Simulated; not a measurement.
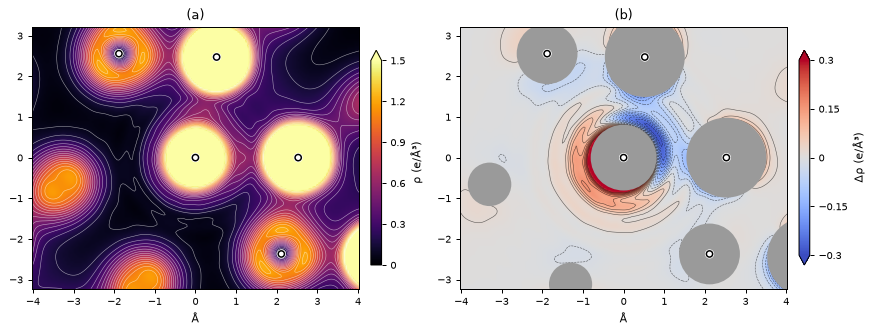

A point defect in WS2, in a 48-site supercell (relaxed): (a) valence pseudo-density and (b) its difference from the perfect crystal, on a plane through the defect site (centre) and two of its neighbours; periodic copies of the defect may show near the edges. Circles mark nuclei; grey discs cover the cores in (b).

Host space group R3m; k mesh 2×1×1, Gaussian smearing of 0.05 eV; spin-polarised. Periodic copies of the defect are only 6.3 Å apart, so its states may overlap. The defect started at one place with small seeded moments; other sites and spin states weren't tried.

All numbers below come from an electronic-structure code, DFT PBE, scalar-relativistic, plane waves, PAW.

Which defect is it: interstitial H, Se on a sulfur site or interstitial Li?

Se on a sulfur site: the site holds an atom whose density differs from that of its host twins. Counted by group, the number of valence electrons is unchanged (the map also holds the semicore shells that the PAW files keep).

Run times: 120 s (neutral defect) and 3.3 s (perfect supercell), on 4 threads of Intel(R) Xeon(R) 6975P-C (Granite Rapids), on a shared host.
